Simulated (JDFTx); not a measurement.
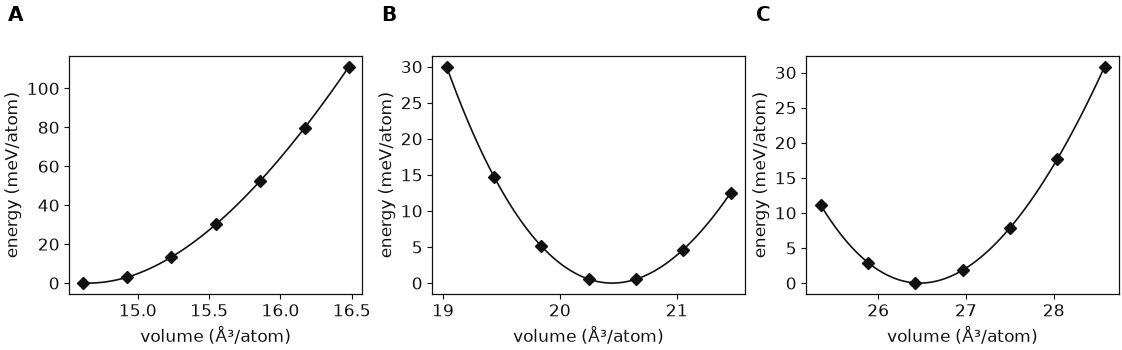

Each panel shows the energy against volume for one of these solids: AlP, F-43m (No. 216); Pd, Im-3m (No. 229); Sb, I4/mmm (No. 139).

Calculation (JDFTx 1.7.0 (patched build)): plane-wave DFT, no spin polarisation; energies at scaled volumes of the given cell, shape and fractions fixed, counted from the fit's minimum, third-order Birch-Murnaghan fit. Level: PBEsol.

Q: Match the panels to the solids.

A: A is Pd (energy from 0 meV/atom to 111 meV/atom, V0 14.65 Å³/atom, B0 202 GPa); B is AlP (energy from 0.53 meV/atom to 30.00 meV/atom, V0 20.45 Å³/atom, B0 86.7 GPa); C is Sb (energy from 0.02 meV/atom to 30.83 meV/atom, V0 26.48 Å³/atom, B0 68 GPa).

For Pd, limits of the calculation: the fit and the printed pressures may not fully agree, or the minimum may lie near the end of the range.

For Sb, limits of the calculation: the atomic fractions, and in a volume scan the shape, are frozen while scaling, which makes layered, chain and framework solids too stiff.
